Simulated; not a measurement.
# Run report: Cu3N, geometry relaxation (part 2 of 2)

The same run, continued: Cu3N (Pm-3m, 4 atoms in the cell); DFT PBE, scalar-relativistic, plane waves, PAW, no spin polarisation; cutoff 420 eV, 10×10×10 k-mesh, Gaussian smearing of 0.01 eV. The structure derives from an entry of the Crystallography Open Database. It belongs to a series of runs on one base structure; here: relaxed at 3 GPa.

Geometry of the input (Å; fractional positions):
```
3.7914  0.0000  0.0000
0.0000  3.7914  0.0000
0.0000  0.0000  3.7914
Cu 0.5000  0.0000  0.0000
Cu 0.0000  0.5000  0.0000
Cu 0.0000  0.0000  0.5000
N  0.0000  0.0000  0.0000
```

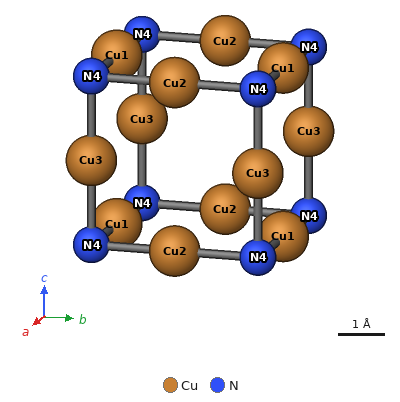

*The geometry at step 3 of the log (ball-and-stick view of the cell of the calculation, seen slightly off an axis; atoms are numbered from 1 in the order of the input).*

```
basis re-selected at this cell: Δ(F+E_penalty+E_count) = -3.594e-4 eV, ΔP = +0.005 GPa vs the last step (what re-selecting the basis moved, of the pressure what is left beyond the Pulay correction that the steps carried, after the strain that the cell walked since its last selection, with what the two solves' SCF thresholds leave and, on support functions, any second-order correction that the steps lacked; it is no measure of the basis error at this ecutwfc). This SCF's stress stands 3.53e-3 GPa from its target on what of the cell is left free (relax.cell.stress_tol is 8.00e-2 GPa) and its largest allowed force component is 1.26e-29 eV/Å (relax.f_tol is 8.00e-3 eV/Å): within both
SCF converged after 6 iterations
Free energy (F): -20258.322518 eV
Harris-Foulkes:  -20258.322518 eV  (|F-HF|=1.46e-11)
Internal energy: -20258.322518 eV  (E = F + TS)
E sigma→0 (E₀):  -20258.322518 eV
Fermi energy:    11.490850 eV
--- Per-component energies (eV) ---
  E_band       = -1378.471947
  E_kinetic    = 1028.552185
  E_local      = -15383.936513  (includes V_loc(G=0)·N_el)
  E_nonlocal   = 1225.492945
  E_hartree    = 6778.696526
  E_xc         = -325.605895
  E_vxc        = -418.896312  (∫ρ·V_xc dr)
  E_paw        = -5122.952295  (= ΣΔE_a)
  E_vpaw       = -1387.078200  (= ΣTr[D̂ρ^β])
  E_aug_tail   = 0.000841  (compensation charges beyond the density's cutoff)
  E_ewald      = -8458.570312
  E_smearing   = -0.000000  (= −TS)
  E_closure    = -0.000000  (closes the sum)
  Σ components = -20258.322518   (vs F -20258.322518, Δ=0.00e0)
--- Forces (eV/Å), atoms counted from 1 ---
  atom   1  Cu    -0.00000000    -0.00000000     0.00000000
  atom   2  Cu     0.00000000     0.00000000     0.00000000
  atom   3  Cu     0.00000000    -0.00000000     0.00000000
  atom   4  N      0.00000000     0.00000000    -0.00000000
  max |Σ_I F_I| component: 2.52e-29 eV/Å
--- Stress (GPa, compression-positive) ---
        3.003534      -0.000000       0.000000
       -0.000000       3.003534       0.000000
        0.000000       0.000000       3.003534
  P = ⅓ Tr σ = 3.0035 GPa (30.035 kbar)
--- Band table (eV; the first three rows and the last of 56) ---
  k-point 0: bands = ["-101.2080", "-101.2009", "-101.2009", "-58.7930", "-58.7930", "-58.7930", "-58.4921", "-58.4921", "-58.4921", "-58.4882", "-58.4882", "-58.4882", "-5.5970", "6.0568", "6.5246", "6.5246", "6.5246", "7.4756", "7.4756", "7.4756", "7.9038", "7.9038", "8.8381", "8.8381", "9.0429", "9.0429", "9.0429", "9.5755", "9.5755", "9.5755", "9.6280", "12.4561", "16.7293", "16.7293", "18.0052", "18.0052", "18.0052", "23.6844"]
  k-point 1: bands = ["-101.2078", "-101.2011", "-101.2009", "-58.7929", "-58.7929", "-58.7929", "-58.4922", "-58.4920", "-58.4920", "-58.4884", "-58.4884", "-58.4883", "-5.5591", "5.9053", "6.3745", "6.4099", "6.4099", "7.4863", "7.5889", "7.5889", "7.9118", "7.9471", "8.8391", "8.9949", "9.0317", "9.0438", "9.0438", "9.5755", "9.6025", "9.6034", "9.6034", "12.5724", "16.1916", "16.7894", "18.0546", "18.0546", "18.6158", "23.0748"]
  k-point 2: bands = ["-101.2074", "-101.2015", "-101.2010", "-58.7928", "-58.7928", "-58.7926", "-58.4927", "-58.4919", "-58.4919", "-58.4888", "-58.4888", "-58.4884", "-5.4564", "5.2243", "6.1876", "6.1876", "6.5068", "7.5151", "7.7996", "7.7996", "7.9171", "8.0695", "8.8410", "9.0017", "9.0461", "9.0461", "9.1699", "9.5280", "9.5756", "9.6874", "9.6874", "12.8336", "15.4457", "16.9754", "18.1904", "18.1904", "19.6903", "21.8508"]
  k-point 55: bands = ["-101.2033", "-101.2033", "-101.2033", "-58.8316", "-58.7716", "-58.7716", "-58.5081", "-58.5081", "-58.5081", "-58.4741", "-58.4741", "-58.4741", "-4.2511", "3.5034", "3.5034", "3.5034", "7.7447", "8.3659", "8.3659", "8.3659", "8.3973", "8.3973", "8.3973", "9.2402", "9.2402", "9.5381", "9.5381", "9.5381", "11.4193", "11.4193", "11.4193", "12.1582", "12.1582", "12.1582", "17.5645", "19.4855", "19.4855", "19.4855"]
--- Relaxed structure (3 steps of the walk, 3 accepted, 1 SCFs on fresh bases) ---
  F+E_penalty+E_count = -20258.32251774 eV   max|allowed force component| = 1.262e-29 eV/Å   (the final SCF, on the basis selected at the relaxed cell)
  cell:  # Å, volume = 54.7170 Å³
    - [3.7964193176147543, -8.225325804153819e-35, 5.617295671129437e-35]
    - [-2.006177025403369e-36, 3.7964193176147543, 0.0]
    - [5.617295671129437e-35, 0.0, 3.7964193176147543]
  atoms:
    - { symbol: Cu, position: [0.5, -1.937978674261472e-35, 1.984278506332274e-37] }
    - { symbol: Cu, position: [3.2674452733151535e-35, 0.5, 1.2567097205333706e-36] }
    - { symbol: Cu, position: [9.392251595440775e-36, 1.131038748475125e-35, 0.5] }
    - { symbol: N, position: [9.921392530036647e-36, 5.2252667325405206e-36, 1.5212801879622065e-36] }
```

Trajectory as extended XYZ (Å, eV, eV/Å), 4 frames, from step=1 to step=4
```
4
Lattice="3.7914 0.0000 0.0000 0.0000 3.7914 0.0000 0.0000 0.0000 3.7914" Properties=species:S:1:pos:R:3:forces:R:3 step=1 energy=-20258.31807 pressure_GPa=3.53
Cu    1.8957    0.0000    0.0000    0.0000   0.0000   0.0000
Cu    0.0000    1.8957    0.0000    0.0000   0.0000   0.0000
Cu    0.0000    0.0000    1.8957    0.0000   0.0000   0.0000
N     0.0000    0.0000    0.0000    0.0000   0.0000   0.0000
4
Lattice="3.7936 0.0000 0.0000 0.0000 3.7936 0.0000 0.0000 0.0000 3.7936" Properties=species:S:1:pos:R:3:forces:R:3 step=2 energy=-20258.31998 pressure_GPa=3.29
Cu    1.8968    0.0000    0.0000    0.0000   0.0000   0.0000
Cu    0.0000    1.8968    0.0000    0.0000   0.0000   0.0000
Cu    0.0000    0.0000    1.8968    0.0000   0.0000   0.0000
N     0.0000    0.0000    0.0000    0.0000   0.0000   0.0000
4
Lattice="3.7964 0.0000 0.0000 0.0000 3.7964 0.0000 0.0000 0.0000 3.7964" Properties=species:S:1:pos:R:3:forces:R:3 step=3 energy=-20258.32216 pressure_GPa=3.00
Cu    1.8982    0.0000    0.0000    0.0000   0.0000   0.0000
Cu    0.0000    1.8982    0.0000    0.0000   0.0000   0.0000
Cu    0.0000    0.0000    1.8982    0.0000   0.0000   0.0000
N     0.0000    0.0000    0.0000    0.0000   0.0000   0.0000
4
Lattice="3.7964 0.0000 0.0000 0.0000 3.7964 0.0000 0.0000 0.0000 3.7964" Properties=species:S:1:pos:R:3:forces:R:3 step=4 energy=-20258.32252 pressure_GPa=3.00
Cu    1.8982    0.0000    0.0000    0.0000   0.0000   0.0000
Cu    0.0000    1.8982    0.0000    0.0000   0.0000   0.0000
Cu    0.0000    0.0000    1.8982    0.0000   0.0000   0.0000
N     0.0000    0.0000    0.0000    0.0000   0.0000   0.0000
```

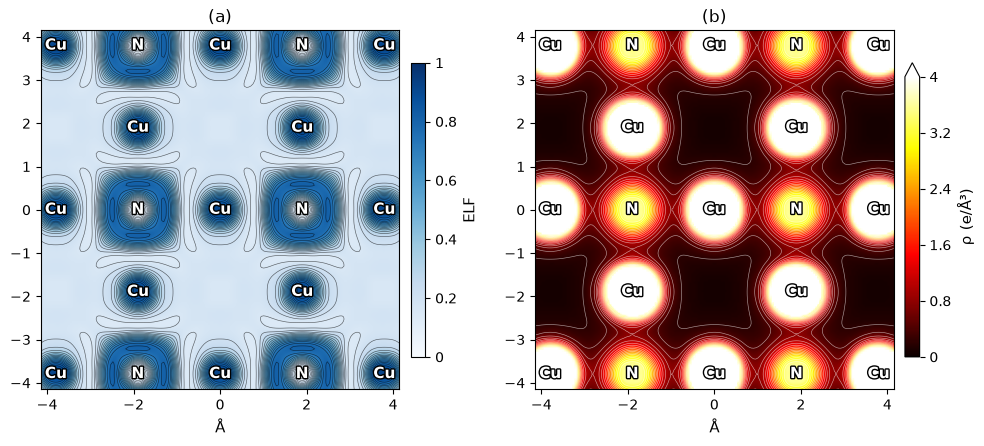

*(a) electron localisation function; (b) valence charge density (pseudo) on the (010) plane of the conventional cell.*

Atoms in the plane: Cu and N. Cu–N (1.90 Å): ρ at the midpoint is about 0.81 e/Å³; the ELF is about 0.30 at the midpoint. Away from the nuclei the density in this plane falls to 0.08 e/Å³ at its lowest. The strong features right at Cu lie inside the PAW spheres (semicore, d or f shells) and say nothing about bonding. The fields are those of the smooth PAW valence density.

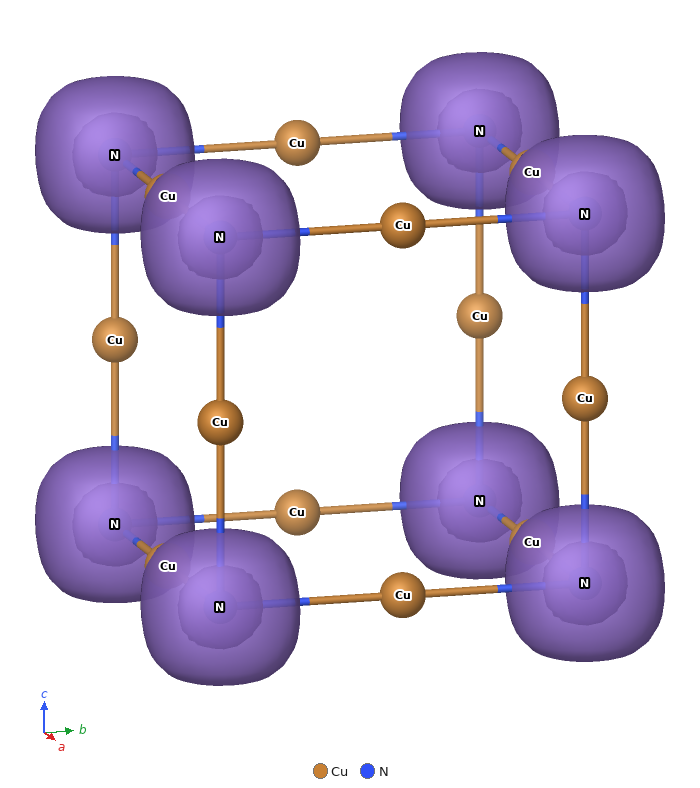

*Isosurface of the electron localisation function at 0.65 (purple), seen slightly off an axis. Only the valence region is drawn (cores and ρ < 0.01 e/Å³ removed). Sticks mark near contacts. The outline is the cell set on symmetry axes.*

Profiles from the grid: Cu–N (1.90 Å): the ELF is about 0.30 at the midpoint.

Results in brief

```json
{"quantity": "outcome", "value": "converged"}
{"quantity": "space group (tolerance 0.01 Å)", "value": "Pm-3m (221)"}
{"quantity": "electrons treated", "value": "62"}
{"quantity": "free energy", "value": "−20258.3225 eV"}
{"quantity": "Fermi energy", "value": "11.491 eV"}
{"quantity": "gap on the k-point mesh", "value": "0.14 eV"}
{"quantity": "pressure", "value": "3.00 GPa"}
{"quantity": "final volume", "value": "54.72 Å³"}
{"quantity": "largest force (length of the vector) at the end", "value": "under 0.001 eV/Å"}
{"quantity": "final cell", "value": "a = 3.796 Å, b = 3.796 Å, c = 3.796 Å, α = 90.00°, β = 90.00°, γ = 90.00°"}
{"quantity": "wall time", "value": "27 s"}
{"quantity": "peak memory", "value": "0.38 GiB"}
```

Hardware used: one thread of Arm Neoverse V2. The host was shared with other jobs. The program was a development build.
